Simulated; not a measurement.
Field-gradient calculation of Li$_{2}$AlGaSi$_{2}$H$_{4}$O$_{10}$ (part 1 of 2)

Li$_{2}$AlGaSi$_{2}$H$_{4}$O$_{10}$ (P2₁, 40 atoms in the cell), computed with DFT, r2SCAN, plane-wave PAW, default files, scalar-relativistic, no spin polarisation.

The structure derives from a Materials Project entry. It belongs to a series of runs on one base structure; here: functional r2SCAN.

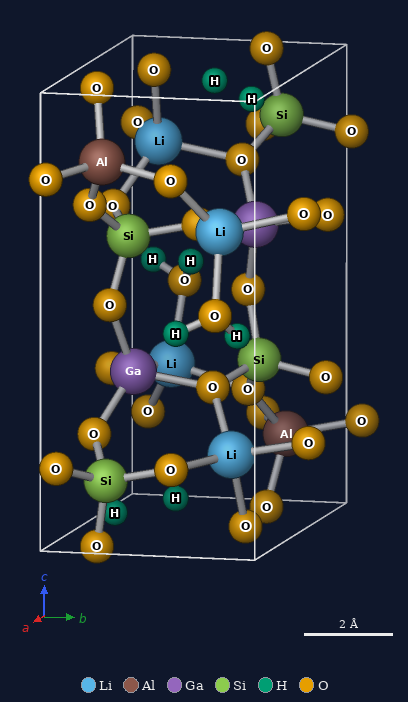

Figure 1. The structure (ball-and-stick view of the cell of the calculation, seen slightly off an axis; bonded neighbours outside the cell are drawn too).

### Results in brief

```csv
quantity,value
outcome,converged
space group (tolerance 0.01 Å),P2₁ (4)
electrons treated,188
free energy,−23576.3035 eV
Fermi energy,3.902 eV
gap on the k-point mesh,4.95 eV
pressure,−4.64 GPa
field gradient V_zz (10²¹ V/m²),"Li 0.0207, Li 0.0207, Li 0.0251, Li 0.0251, Al −0.73, Al −0.73, Ga −2.47, Ga −2.47 (the first 8 of 40 sites)"
largest force (length of the vector),0.603 eV/Å
hardware,"1 thread of Arm Neoverse V1, 24 GiB of memory available, shared host"
wall time,5.5 min
peak memory,1.9 GiB
```

### Input file
```yaml
crystal:
  lattice:
    - [8.3185041316, 0.0, 0.0]
    - [0.0, 5.052861, 0.0]
    - [-0.0107754425, 0.0, 10.6045898221]
  atoms:
    - { symbol: Li, position: [0.686539, 0.75696, 0.186187] }
    - { symbol: Li, position: [0.313461, 0.25696, 0.813813] }
    - { symbol: Li, position: [0.179328, 0.259203, 0.31157] }
    - { symbol: Li, position: [0.820672, 0.759203, 0.68843] }
    - { symbol: Al, position: [0.080808, 0.752126, 0.156088] }
    - { symbol: Al, position: [0.919192, 0.252126, 0.843912] }
    - { symbol: Ga, position: [0.581751, 0.254561, 0.344864] }
    - { symbol: Ga, position: [0.418249, 0.754561, 0.655136] }
    - { symbol: Si, position: [0.875107, 0.251193, 0.142871] }
    - { symbol: Si, position: [0.124893, 0.751193, 0.857129] }
    - { symbol: Si, position: [0.369926, 0.752143, 0.353612] }
    - { symbol: Si, position: [0.630074, 0.252143, 0.646388] }
    - { symbol: H, position: [0.330237, 0.344357, 0.037935] }
    - { symbol: H, position: [0.669763, 0.844357, 0.962065] }
    - { symbol: H, position: [0.830237, 0.845952, 0.464642] }
    - { symbol: H, position: [0.169763, 0.345952, 0.535358] }
    - { symbol: H, position: [0.460464, 0.115623, 0.018763] }
    - { symbol: H, position: [0.539536, 0.615623, 0.981237] }
    - { symbol: H, position: [0.960824, 0.615197, 0.481557] }
    - { symbol: H, position: [0.039176, 0.115197, 0.518443] }
    - { symbol: O, position: [0.58476, 0.779662, 0.017383] }
    - { symbol: O, position: [0.41524, 0.279662, 0.982617] }
    - { symbol: O, position: [0.082837, 0.27969, 0.481912] }
    - { symbol: O, position: [0.917163, 0.77969, 0.518088] }
    - { symbol: O, position: [0.722453, 0.132626, 0.223418] }
    - { symbol: O, position: [0.277547, 0.632626, 0.776582] }
    - { symbol: O, position: [0.220052, 0.635734, 0.269454] }
    - { symbol: O, position: [0.779948, 0.135734, 0.730546] }
    - { symbol: O, position: [0.540667, 0.608598, 0.311724] }
    - { symbol: O, position: [0.459333, 0.108598, 0.688276] }
    - { symbol: O, position: [0.039184, 0.090497, 0.186311] }
    - { symbol: O, position: [0.960816, 0.590497, 0.813689] }
    - { symbol: O, position: [0.670619, 0.182365, 0.499207] }
    - { symbol: O, position: [0.329381, 0.682365, 0.500793] }
    - { symbol: O, position: [0.16, 0.695237, 0.005771] }
    - { symbol: O, position: [0.84, 0.195237, 0.994229] }
    - { symbol: O, position: [0.388245, 0.07083, 0.324023] }
    - { symbol: O, position: [0.611755, 0.57083, 0.675977] }
    - { symbol: O, position: [0.899251, 0.567446, 0.175586] }
    - { symbol: O, position: [0.100749, 0.067446, 0.824414] }
kpoints:
  mp_grid: { grid: [3, 5, 3] }
scf:
  occupations: { method: fermi_dirac, width: 0.02 }
hamiltonian:
  xc: r2scan
  pseudopotentials: { kind: paw }
output:
  forces: true
  stress: true
  populations: true
  efg:
    quadrupole_moments_barn: { Li: -0.0401, Al: 0.1466, Ga: 0.107, H: 0.00285783, O: -0.02558 }
    contact_densities: true
```

Run as:
```bash
dft run input.yaml --threads 1 --pin off --max-ram 2560MiB --backend cpu --events-out ev --progress --plain --runs-dir out
```

### The program's output
```
Engine: dft, aarch64-unknown-linux-gnu
Pseudopotentials: kind: paw
Pseudopotential: Li, paw, valence charge 3, recommended cutoff 500 eV (meta_gga), Li.paw
Pseudopotential: Al, paw, valence charge 3, recommended cutoff 500 eV (meta_gga), Al.paw
Pseudopotential: Ga, paw, valence charge 13, recommended cutoff 500 eV (meta_gga), Ga.paw
Pseudopotential: Si, paw, valence charge 4, recommended cutoff 500 eV (meta_gga), Si.paw
Pseudopotential: H, paw, valence charge 1, recommended cutoff 500 eV (meta_gga), H.paw
Pseudopotential: O, paw, valence charge 6, recommended cutoff 500 eV (meta_gga), O.paw
Functional definition: r2SCAN
  parameter k0 = 0.174
  parameter k1 = 0.065
  parameter a1 = 4.9479
  exchange = r2scan_x(k0 = k0, k1 = k1, a1 = a1)
  correlation = r2scan_c
Crystal: 40 atoms, lattice volume = 445.735 Å³
Basis set: ecut = 500 eV, 11339 PW (Γ), exchange–correlation on 256×160×320 points (64 copies of the dense FFT grid, shifted against one another)
Bands: 134, of which v1, the nominal top of the filled ones, is band 94 counted from 1 (93 counted from 0)
Symmetry: 2 space group operations
Space group: P21 (ITA 4), of the structure as read, at distance tolerance 7.6e-5 Å
k-points: 15 of 45 (time reversal used)
Non-local potential: Li, projectors of the file, l = 0: 3, l = 1: 2, l = 2: 1
Non-local potential: Al, projectors of the file, l = 0: 2, l = 1: 2, l = 2: 1
Non-local potential: Ga, projectors of the file, l = 0: 2, l = 1: 2, l = 2: 3, l = 3: 1
Non-local potential: Si, projectors of the file, l = 0: 2, l = 1: 2, l = 2: 2
Non-local potential: H, projectors of the file, l = 0: 2, l = 1: 1
Non-local potential: O, projectors of the file, l = 0: 2, l = 1: 2, l = 2: 1
PAW form: soft (Blöchl's): semilocal exchange-correlation on the pseudo side does not see the compensation charge
PAW frozen core: Al, regenerated for the run's functional (the file was generated under x = pbe(κ = 0.804, μ = 0.2195149727645171), c = pbe(β = 0.06672455060314922))
PAW frozen core: Ga, regenerated for the run's functional (the file was generated under x = pbe(κ = 0.804, μ = 0.2195149727645171), c = pbe(β = 0.06672455060314922))
PAW frozen core: Si, regenerated for the run's functional (the file was generated under x = pbe(κ = 0.804, μ = 0.2195149727645171), c = pbe(β = 0.06672455060314922))
PAW frozen core: O, regenerated for the run's functional (the file was generated under x = pbe(κ = 0.804, μ = 0.2195149727645171), c = pbe(β = 0.06672455060314922))
PAW one-centre angular grid: Li, 302 points (default); XC on 327 of its mesh's 2665 points in the sphere
PAW one-centre angular grid: Al, 302 points (default); XC on 160 Gauss nodes
PAW one-centre angular grid: Ga, 590 points (default); XC on 160 Gauss nodes
PAW one-centre angular grid: Si, 302 points (default); XC on 160 Gauss nodes
PAW one-centre angular grid: H, 302 points (default); XC on 160 Gauss nodes
PAW one-centre angular grid: O, 302 points (default); XC on 160 Gauss nodes
Initial density: superposition of atomic densities (neutral atoms: chi_scale 0, normalization atom), corrected by the library's trained network
Initial wavefunctions: pseudopotential atomic-orbital guess
Functional: x = r2scan, c = r2scan; τ floored in thin density (d = 2e-4 eV/Å³)
SCF iter   1: F=—  HF=-23575.880746 eV  |F-HF|=—  |Δ(HF+E_count)|=         —  Δρ=7.40e-3  dr2=2.06e-1  dr2_τ=2.12e0  ethr=1.77e-3  ⟨swp⟩=5.9  Hψ=9017  notcnv=0  defer=224
preconditioner: auto → Resta (q_TF=auto, 2.363 Å⁻¹)  ε∞=2.7  [insulator: Δε(μ)=4.946 eV  Ē_g=18.026 eV  σ=0.020 eV  W_gap=1.00  n_scr=102 (ndim 8)  ℏωp=23.6 eV  f_vac=0.129  D(μ)=0.00/eV (n_scr^D=0)  ε∞_Penn≈2.7]
SCF iter   2: F=—  HF=-23576.316041 eV  |F-HF|=—  |Δ(HF+E_count)|=   4.35e-1  Δρ=4.31e-3  dr2=5.24e-2  dr2_τ=4.56e-3  ethr=1.10e-4  ⟨swp⟩=3.0  Hψ=3855  notcnv=0  defer=510
SCF iter   3: F=—  HF=-23576.305079 eV  |F-HF|=—  |Δ(HF+E_count)|=   1.10e-2  Δρ=1.45e-3  dr2=6.73e-3  dr2_τ=5.26e-4  ethr=2.79e-5  ⟨swp⟩=2.0  Hψ=2640  notcnv=0  defer=510
SCF iter   4: F=—  HF=-23576.303468 eV  |F-HF|=—  |Δ(HF+E_count)|=   1.61e-3  Δρ=3.60e-4  dr2=5.07e-4  dr2_τ=9.30e-5  ethr=3.58e-6  ⟨swp⟩=2.0  Hψ=2640  notcnv=0  defer=510
SCF iter   5: F=—  HF=-23576.303396 eV  |F-HF|=—  |Δ(HF+E_count)|=   7.17e-5  Δρ=1.60e-4  dr2=1.39e-4  dr2_τ=8.86e-6  ethr=2.70e-7  ⟨swp⟩=2.0  Hψ=2717  notcnv=0  defer=510
SCF iter   6: F=—  HF=-23576.303409 eV  |F-HF|=—  |Δ(HF+E_count)|=   1.24e-5  Δρ=7.03e-5  dr2=2.36e-5  dr2_τ=2.18e-6  ethr=7.37e-8  ⟨swp⟩=2.0  Hψ=2843  notcnv=0  defer=510
SCF iter   7: F=—  HF=-23576.303471 eV  |F-HF|=—  |Δ(HF+E_count)|=   6.22e-5  Δρ=2.33e-5  dr2=2.03e-6  dr2_τ=2.37e-7  ethr=1.26e-8  ⟨swp⟩=2.0  Hψ=2861  notcnv=0  defer=510
SCF iter   8: F=—  HF=-23576.303471 eV  |F-HF|=—  |Δ(HF+E_count)|=   2.37e-7  Δρ=8.81e-6  dr2=3.06e-7  dr2_τ=3.41e-8  ethr=1.08e-9  ⟨swp⟩=2.2  Hψ=2936  notcnv=0  defer=510
SCF iter   9: F=-23576.303471 eV  HF=-23576.303471 eV  |F-HF|=4.18e-10  |Δ(HF+E_count)|=   1.66e-8  Δρ=2.16e-6  dr2=1.88e-8  dr2_τ=1.61e-9  ethr=5.32e-11  ⟨swp⟩=15.1  Hψ=11644  notcnv=0
SCF 1 converged in 9 iterations: F = -23576.303471 eV  dr2 = 1.88e-8
  greatest PAW one-centre occupation: 0.999 electrons in one spin orbital (limit 2), on the Li atom at site 3 (counted from 0), in its partial waves of l = 0
```

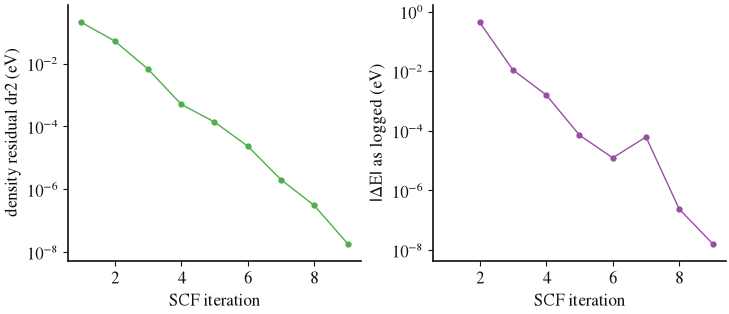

Figure 2. Convergence of the self-consistent field: density residual dr2 and size of the energy change against the SCF iteration. The residual falls at every step.

```
SCF converged after 9 iterations
Free energy (F): -23576.303471 eV
Harris-Foulkes:  -23576.303471 eV  (|F-HF|=4.18e-10)
Internal energy: -23576.303471 eV  (E = F + TS)
E sigma→0 (E₀):  -23576.303471 eV
Fermi energy:    3.901615 eV
--- Per-component energies (eV) ---
  E_band       = -1414.207043
  E_kinetic    = 4215.074517
  E_local      = -15941.916067  (includes V_loc(G=0)·N_el)
  E_nonlocal   = 1811.118994
  E_hartree    = 6363.958899
  E_xc         = -1990.634204
  E_vxc        = -2674.306568  (∫ρ·V_xc dr)
  E_paw        = -10355.092690  (= ΣΔE_a)
  E_vpaw       = -1724.005297  (= ΣTr[D̂ρ^β])
  E_aug_tail   = 0.017058  (compensation charges beyond the density's cutoff)
  E_vtau       = 171.884810  (kinetic-family band-sum trace: ∫τ·v_τ [+ j·A + Jᵃ·Aᵃ] dr)
  E_ewald      = -7676.459073
  E_core_change = -2.370906  (= ΣΔE_core)
  E_smearing   = -0.000000  (= −TS)
  E_closure    = -0.000000  (closes the sum)
  Σ components = -23576.303471   (vs F -23576.303471, Δ=0.00e0)
--- Forces (eV/Å), atoms counted from 1 ---
  atom   1  Li    -0.02187078     0.03114119     0.02687715
  atom   2  Li     0.02187078     0.03114119    -0.02687715
  atom   3  Li    -0.00433484     0.00621297    -0.01651014
  atom   4  Li     0.00433484     0.00621297     0.01651014
  atom   5  Al     0.03074916    -0.00499051     0.00786590
  atom   6  Al    -0.03074916    -0.00499051    -0.00786590
  atom   7  Ga    -0.01867183    -0.02999253    -0.02127970
  atom   8  Ga     0.01867183    -0.02999253     0.02127970
  atom   9  Si    -0.01625348    -0.04925670     0.01648361
  atom  10  Si     0.01625348    -0.04925670    -0.01648361
  atom  11  Si    -0.02204254    -0.01899912    -0.00790359
  atom  12  Si     0.02204254    -0.01899912     0.00790359
  atom  13  H      0.30932559    -0.15788966    -0.18267015
  atom  14  H     -0.30932559    -0.15788966     0.18267015
  atom  15  H      0.34208700    -0.17097315     0.23956705
  atom  16  H     -0.34208700    -0.17097315    -0.23956705
  atom  17  H     -0.26815123     0.49289044    -0.22044144
  atom  18  H      0.26815123     0.49289044     0.22044144
  atom  19  H     -0.25243576     0.46068350     0.21993078
  atom  20  H      0.25243576     0.46068350    -0.21993078
  atom  21  O      0.04171007    -0.29825683    -0.34816930
  atom  22  O     -0.04171007    -0.29825683     0.34816930
  atom  23  O      0.06642613    -0.23594573     0.33905496
  atom  24  O     -0.06642613    -0.23594573    -0.33905496
  atom  25  O      0.11911999     0.18676704    -0.01583966
  atom  26  O     -0.11911999     0.18676704     0.01583966
  atom  27  O      0.18852854     0.16334923     0.06489410
  atom  28  O     -0.18852854     0.16334923    -0.06489410
  atom  29  O     -0.26947422    -0.09800768     0.16236964
  atom  30  O      0.26947422    -0.09800768    -0.16236964
  atom  31  O     -0.25146799    -0.00164566    -0.11401471
  atom  32  O      0.25146799    -0.00164566     0.11401471
  atom  33  O     -0.27777663     0.16757725     0.15574376
  atom  34  O      0.27777663     0.16757725    -0.15574376
  atom  35  O     -0.20743791     0.12369870    -0.20421762
  atom  36  O      0.20743791     0.12369870     0.20421762
  atom  37  O      0.19126877    -0.25618932     0.21636627
  atom  38  O     -0.19126877    -0.25618932    -0.21636627
  atom  39  O      0.09195985    -0.31021150    -0.17659487
  atom  40  O     -0.09195985    -0.31021150     0.17659487
  max |Σ_I F_I| component: 7.62e-5 eV/Å
--- Stress (GPa, compression-positive) ---
       -4.672623       0.000000      -0.005364
        0.000000      -4.882769       0.000000
       -0.005357       0.000000      -4.361400
  P = ⅓ Tr σ = -4.6389 GPa (-46.389 kbar)
```
